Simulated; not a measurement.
# Geometry relaxation, with input and output: VSi31 (charge +1) (part 3 of 3)

Continued. System: VSi31 (defect cell, 32 atoms in the cell, total charge +1). Method: DFT PBEsol, scalar-relativistic, plane waves, PAW, spin-polarised; cutoff 420 eV, 2×2×2 k-mesh, Gaussian smearing of 0.02 eV, collinear spins. The structure derives from a Materials Project entry. It belongs to a series of runs on one base structure; here: V_Si, charge +1, atoms relaxed at the host's cell.

Output, continued
```
  k-point 0 ↓: bands = ["-58.0893", "-32.0590", "-32.0590", "-32.0590", "-4.8884", "-4.8884", "-4.8884", "-4.5974", "-2.9824", "-2.9824", "-2.9824", "-2.9760", "-2.9760", "-2.9675", "-2.9675", "-2.9675", "-2.8793", "-2.8793", "-2.8793", "-1.6961", "-0.1237", "-0.1237", "-0.1237", "-0.1204", "-0.1204", "-0.1169", "-0.1169", "-0.1169", "0.0949", "0.0949", "0.0949", "1.5115", "2.3474", "2.3474", "2.3474", "2.5354", "2.6794", "2.6794", "2.6914", "2.6914", "2.6914", "2.6986", "2.6986", "2.6986", "3.0799", "3.0799", "3.0799", "4.0216", "4.0216", "4.0407", "4.0485", "4.0485", "4.0485", "4.0573", "4.0957", "4.0957", "4.0957", "4.4521", "4.4521", "4.4521", "5.3306", "5.3306", "5.3306", "5.4487", "5.4487", "5.5130", "5.5130", "5.5130", "6.0178", "6.0178", "7.2780", "7.2780", "7.2780", "7.7125", "7.7125", "7.7125", "7.7804", "7.7804", "7.7804", "7.9267", "8.0322", "8.0322", "8.0322", "8.3483", "8.3483", "8.6595", "8.6595", "8.6595", "9.3730", "9.7502", "9.7502", "9.7502", "9.9427", "9.9427", "10.1121", "10.1121", "10.1121", "10.6938", "10.6938", "10.6938", "10.8331"]
  k-point 1 ↓: bands = ["-58.0893", "-32.0590", "-32.0590", "-32.0590", "-5.3530", "-4.3675", "-4.3486", "-4.3486", "-4.1146", "-3.5157", "-3.4927", "-3.4927", "-3.3407", "-3.0394", "-2.5719", "-2.5576", "-2.5576", "-2.0627", "-1.4773", "-1.3968", "-1.3968", "-0.9490", "-0.2964", "-0.2630", "-0.2630", "-0.1987", "-0.0607", "-0.0161", "-0.0161", "0.5091", "1.2502", "1.9584", "1.9584", "1.9789", "1.9936", "2.1044", "2.2051", "2.2051", "2.8195", "2.8787", "2.9233", "2.9233", "3.1573", "3.5162", "3.5361", "3.5361", "3.5701", "3.6464", "3.6464", "3.6628", "3.7461", "3.7461", "3.7554", "3.8630", "4.0865", "4.0865", "4.5548", "4.7780", "4.8448", "4.8448", "4.8909", "4.9429", "4.9961", "5.1089", "5.1337", "5.1337", "5.4799", "5.4799", "6.0497", "6.2299", "6.8315", "7.1369", "7.1369", "7.2486", "7.9135", "8.3331", "8.3412", "8.3491", "8.3491", "8.4593", "8.6003", "8.6003", "8.7215", "8.7485", "8.9943", "8.9943", "9.0784", "9.2896", "9.3027", "9.3265", "9.3265", "9.4527", "9.9042", "9.9305", "9.9305", "10.0583", "10.0633", "10.0633", "10.1015", "10.1188", "10.1458"]
--- Relaxed structure (3 steps of the walk, 3 accepted, 0 SCFs on fresh bases) ---
  F+E_penalty+E_count = -22154.37480748 eV   max|allowed force component| = 2.842e-2 eV/Å
  atoms:
    - { symbol: V, position: [0.0, 0.25, 0.0] }
    - { symbol: Si, position: [0.2527230776330644, 0.24999999999999994, 0.7504405076554863] }
    - { symbol: Si, position: [0.0, 0.5027230776330642, 0.7504405076554863] }
    - { symbol: Si, position: [0.5, 0.25, 0.5] }
    - { symbol: Si, position: [0.2495594923445137, 0.4995594923445137, 0.502282569977578] }
    - { symbol: Si, position: [0.0, 0.75, 0.5] }
    - { symbol: Si, position: [0.7504405076554863, 0.24999999999999994, 0.2527230776330644] }
    - { symbol: Si, position: [0.502282569977578, 0.49955949234451374, 0.2495594923445137] }
    - { symbol: Si, position: [0.24955949234451377, 0.752282569977578, 0.24955949234451377] }
    - { symbol: Si, position: [0.0, 0.00044050765548631077, 0.2527230776330643] }
    - { symbol: Si, position: [0.7504405076554863, 0.5027230776330642, 0.0] }
    - { symbol: Si, position: [0.5, 0.75, 0.0] }
    - { symbol: Si, position: [0.2527230776330643, 0.00044050765548631077, 0.0] }
    - { symbol: Si, position: [0.7472769223669358, 0.7477174300224221, 0.7472769223669358] }
    - { symbol: Si, position: [0.49771743002242214, -0.002723077633064272, 0.7472769223669359] }
    - { symbol: Si, position: [0.7472769223669358, -0.0027230776330642026, 0.4977174300224221] }
    - { symbol: Si, position: [0.0, -0.006764851008823414, 0.0] }
    - { symbol: Si, position: [0.24930873154152483, -0.0006965868718963042, 0.7493034131281038] }
    - { symbol: Si, position: [0.0, 0.25, 0.7432351489911767] }
    - { symbol: Si, position: [0.4999946815865789, 0.0006912684584751794, 0.4999946815865789] }
    - { symbol: Si, position: [0.25069658687189633, 0.25000000000000006, 0.5000053184134212] }
    - { symbol: Si, position: [0.0, 0.5006965868718963, 0.5000053184134211] }
    - { symbol: Si, position: [0.7493034131281038, -0.0006965868718963042, 0.24930873154152483] }
    - { symbol: Si, position: [0.5000053184134212, 0.25000000000000006, 0.25069658687189633] }
    - { symbol: Si, position: [0.25676485100882346, 0.5067648510088234, 0.2567648510088235] }
    - { symbol: Si, position: [0.0, 0.7500053184134212, 0.2506965868718963] }
    - { symbol: Si, position: [0.7432351489911767, 0.25, 0.0] }
    - { symbol: Si, position: [0.5000053184134211, 0.5006965868718963, 0.0] }
    - { symbol: Si, position: [0.2506965868718963, 0.7500053184134212, 0.0] }
    - { symbol: Si, position: [0.7493034131281038, 0.4993087315415249, 0.7493034131281038] }
    - { symbol: Si, position: [0.4999946815865788, 0.7499946815865789, 0.7506912684584752] }
    - { symbol: Si, position: [0.7506912684584752, 0.7499946815865789, 0.49999468158657884] }
--- Löwdin populations: 32 sites ---
  site symbol       q [e]    m [muB]
     0      V     12.2177     0.0000
     1     Si      3.9288    -0.0000
     2     Si      3.9288    -0.0000
     3     Si      3.9358    -0.0000
     4     Si      3.9288    -0.0000
     5     Si      3.9358    -0.0000
     6     Si      3.9288    -0.0000
     7     Si      3.9288    -0.0000
     8     Si      3.9288    -0.0000
     9     Si      3.9288    -0.0000
    10     Si      3.9288    -0.0000
    11     Si      3.9358    -0.0000
    12     Si      3.9288    -0.0000
    13     Si      3.9288    -0.0000
    14     Si      3.9288    -0.0000
    15     Si      3.9288    -0.0000
    16     Si      4.1313     0.0000
    17     Si      3.9300    -0.0000
    18     Si      4.1313     0.0000
    19     Si      3.9300    -0.0000
    20     Si      3.9300    -0.0000
    21     Si      3.9300    -0.0000
    22     Si      3.9300    -0.0000
    23     Si      3.9300    -0.0000
    24     Si      4.1313     0.0000
    25     Si      3.9300    -0.0000
    26     Si      4.1313     0.0000
    27     Si      3.9300    -0.0000
    28     Si      3.9300    -0.0000
    29     Si      3.9300    -0.0000
    30     Si      3.9300    -0.0000
    31     Si      3.9300    -0.0000
  spilling = 0.008419 (of n_electrons = 136.000000)
```

Trajectory as extended XYZ (Å, eV, eV/Å), 3 frames, from step=1 to step=3
```
32
Lattice="-5.4338 -5.4338 5.4338 5.4338 5.4338 5.4338 -5.4338 5.4338 -5.4338" Properties=species:S:1:pos:R:3:forces:R:3 step=1 energy=-22154.36574
V     1.3585    1.3585    1.3585    0.0000   0.0000   0.0000
Si   -4.0821    4.0629   -1.3460   -0.1324  -0.0033   0.0033
Si   -1.3460    6.7991   -1.3460    0.0033   0.1324   0.0033
Si   -4.0754    1.3585    1.3585    0.0000   0.0000   0.0000
Si   -1.3709    4.0878    1.3517   -0.0033   0.0033  -0.1324
Si    1.3585    6.7923    1.3585    0.0000   0.0000   0.0000
Si   -4.0821   -1.3460    4.0629   -0.1324   0.0033  -0.0033
Si   -1.3709    1.3517    4.0878   -0.0033  -0.1324   0.0033
Si    1.3652    4.0878    4.0878    0.1324   0.0033   0.0033
Si   -1.3709    1.3652   -1.3709   -0.0033   0.1324  -0.0033
Si   -1.3460   -1.3460    6.7991    0.0033   0.0033   0.1324
Si    1.3585    1.3585    6.7923    0.0000   0.0000   0.0000
Si   -1.3709   -1.3709    1.3652   -0.0033  -0.0033   0.1324
Si   -4.0686    4.0629    4.0629    0.1324  -0.0033  -0.0033
Si   -6.7799    1.3517   -1.3709    0.0033  -0.1324  -0.0033
Si   -6.7799   -1.3709    1.3517    0.0033  -0.0033  -0.1324
Si   -0.0331   -0.0331   -0.0331   -0.0308  -0.0308  -0.0308
Si   -5.4280    2.7155   -2.7227    0.0095   0.0732  -0.0095
Si   -2.6838    5.4007   -2.6838    0.0308  -0.0308   0.0308
Si   -5.4324    0.0058    0.0058   -0.0732   0.0095   0.0095
Si   -2.7183    2.7111    0.0058    0.0732  -0.0095   0.0095
Si    0.0058    5.4352    0.0058    0.0095  -0.0732   0.0095
Si   -5.4280   -2.7227    2.7155    0.0095  -0.0095   0.0732
Si   -2.7183    0.0058    2.7111    0.0732   0.0095  -0.0095
Si   -0.0331    2.7501    2.7501   -0.0308   0.0308   0.0308
Si    2.7111    5.4352    2.7111   -0.0095  -0.0732  -0.0095
Si   -2.6838   -2.6838    5.4007    0.0308   0.0308  -0.0308
Si    0.0058    0.0058    5.4352    0.0095   0.0095  -0.0732
Si    2.7111    2.7111    5.4352   -0.0095  -0.0095  -0.0732
Si   -5.4324    2.7111    2.7111   -0.0732  -0.0095  -0.0095
Si   -2.7227    5.4396    2.7155   -0.0095   0.0095   0.0732
Si   -2.7227    2.7155    5.4396   -0.0095   0.0732   0.0095
32
Lattice="-5.4338 -5.4338 5.4338 5.4338 5.4338 5.4338 -5.4338 5.4338 -5.4338" Properties=species:S:1:pos:R:3:forces:R:3 step=2 energy=-22154.37481
V     1.3585    1.3585    1.3585    0.0000   0.0000   0.0000
Si   -4.0926    4.0630   -1.3461   -0.0283  -0.0019   0.0019
Si   -1.3461    6.8095   -1.3461    0.0019   0.0283   0.0019
Si   -4.0754    1.3585    1.3585    0.0000   0.0000   0.0000
Si   -1.3709    4.0878    1.3413   -0.0019   0.0019  -0.0283
Si    1.3585    6.7923    1.3585    0.0000   0.0000   0.0000
Si   -4.0926   -1.3461    4.0630   -0.0283   0.0019  -0.0019
Si   -1.3709    1.3413    4.0878   -0.0019  -0.0283   0.0019
Si    1.3756    4.0878    4.0878    0.0283   0.0019   0.0019
Si   -1.3709    1.3756   -1.3709   -0.0019   0.0283  -0.0019
Si   -1.3461   -1.3461    6.8095    0.0019   0.0019   0.0283
Si    1.3585    1.3585    6.7923    0.0000   0.0000   0.0000
Si   -1.3709   -1.3709    1.3756   -0.0019  -0.0019   0.0283
Si   -4.0582    4.0630    4.0630    0.0283  -0.0019  -0.0019
Si   -6.7799    1.3413   -1.3709    0.0019  -0.0283  -0.0019
Si   -6.7799   -1.3709    1.3413    0.0019  -0.0019  -0.0283
Si   -0.0368   -0.0368   -0.0368   -0.0018  -0.0018  -0.0018
Si   -5.4301    2.7131   -2.7207    0.0056   0.0198  -0.0056
Si   -2.6802    5.3971   -2.6802    0.0018  -0.0018   0.0018
Si   -5.4300    0.0038    0.0038   -0.0198   0.0056   0.0056
Si   -2.7207    2.7132    0.0038    0.0198  -0.0056   0.0056
Si    0.0038    5.4376    0.0038    0.0056  -0.0198   0.0056
Si   -5.4301   -2.7207    2.7131    0.0056  -0.0056   0.0198
Si   -2.7207    0.0038    2.7132    0.0198   0.0056  -0.0056
Si   -0.0368    2.7537    2.7537   -0.0018   0.0018   0.0018
Si    2.7132    5.4376    2.7132   -0.0056  -0.0198  -0.0056
Si   -2.6802   -2.6802    5.3971    0.0018   0.0018  -0.0018
Si    0.0038    0.0038    5.4376    0.0056   0.0056  -0.0198
Si    2.7132    2.7132    5.4376   -0.0056  -0.0056  -0.0198
Si   -5.4300    2.7132    2.7132   -0.0198  -0.0056  -0.0056
Si   -2.7207    5.4376    2.7131   -0.0056   0.0056   0.0198
Si   -2.7207    2.7131    5.4376   -0.0056   0.0198   0.0056
32
Lattice="-5.4338 -5.4338 5.4338 5.4338 5.4338 5.4338 -5.4338 5.4338 -5.4338" Properties=species:S:1:pos:R:3:forces:R:3 step=3 energy=-22154.37481
V     1.3585    1.3585    1.3585    0.0000   0.0000   0.0000
Si   -4.0926    4.0630   -1.3461   -0.0284  -0.0019   0.0019
Si   -1.3461    6.8095   -1.3461    0.0019   0.0284   0.0019
Si   -4.0754    1.3585    1.3585    0.0000   0.0000   0.0000
Si   -1.3709    4.0878    1.3413   -0.0019   0.0019  -0.0284
Si    1.3585    6.7923    1.3585    0.0000   0.0000   0.0000
Si   -4.0926   -1.3461    4.0630   -0.0284   0.0019  -0.0019
Si   -1.3709    1.3413    4.0878   -0.0019  -0.0284   0.0019
Si    1.3756    4.0878    4.0878    0.0284   0.0019   0.0019
Si   -1.3709    1.3756   -1.3709   -0.0019   0.0284  -0.0019
Si   -1.3461   -1.3461    6.8095    0.0019   0.0019   0.0284
Si    1.3585    1.3585    6.7923    0.0000   0.0000   0.0000
Si   -1.3709   -1.3709    1.3756   -0.0019  -0.0019   0.0284
Si   -4.0582    4.0630    4.0630    0.0284  -0.0019  -0.0019
Si   -6.7799    1.3413   -1.3709    0.0019  -0.0284  -0.0019
Si   -6.7799   -1.3709    1.3413    0.0019  -0.0019  -0.0284
Si   -0.0368   -0.0368   -0.0368   -0.0016  -0.0016  -0.0016
Si   -5.4301    2.7131   -2.7207    0.0056   0.0198  -0.0056
Si   -2.6802    5.3971   -2.6802    0.0016  -0.0016   0.0016
Si   -5.4300    0.0038    0.0038   -0.0198   0.0056   0.0056
Si   -2.7207    2.7132    0.0038    0.0198  -0.0056   0.0056
Si    0.0038    5.4376    0.0038    0.0056  -0.0198   0.0056
Si   -5.4301   -2.7207    2.7131    0.0056  -0.0056   0.0198
Si   -2.7207    0.0038    2.7132    0.0198   0.0056  -0.0056
Si   -0.0368    2.7537    2.7537   -0.0016   0.0016   0.0016
Si    2.7132    5.4376    2.7132   -0.0056  -0.0198  -0.0056
Si   -2.6802   -2.6802    5.3971    0.0016   0.0016  -0.0016
Si    0.0038    0.0038    5.4376    0.0056   0.0056  -0.0198
Si    2.7132    2.7132    5.4376   -0.0056  -0.0056  -0.0198
Si   -5.4300    2.7132    2.7132   -0.0198  -0.0056  -0.0056
Si   -2.7207    5.4376    2.7131   -0.0056   0.0056   0.0198
Si   -2.7207    2.7131    5.4376   -0.0056   0.0198   0.0056
```

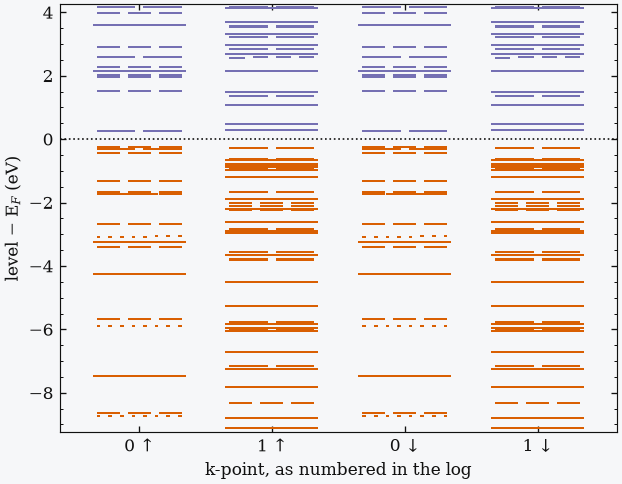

Kohn–Sham levels near the Fermi level (dotted) at the few k-points that the log prints; levels within 0.02 eV of each other stand side by side. Among these points the highest filled and lowest empty levels are 0.50 eV apart, which is the gap on the mesh.

Key numbers

```tsv
quantity	value
outcome	converged
electrons treated	136
free energy	−22154.3748 eV
Fermi energy	5.766 eV
gap on the k-point mesh	0.50 eV
net moment of the cell	0.00 μB
integrated absolute moment	0.00 μB
final volume	641.77 Å³
largest force (length of the vector) at the end	0.029 eV/Å
wall time	20 s (CPU time 2.5 min)
peak memory	1.7 GiB
```

The program warns: starting moments were lost or changed. The cell is charged and computed with a neutralising background, so its energy and pressure depend on the cell and aren't those of a real crystal.

Hardware: 8 threads of AMD EPYC 7B13 (Zen 3). The machine was shared with other jobs. The program was a development build.
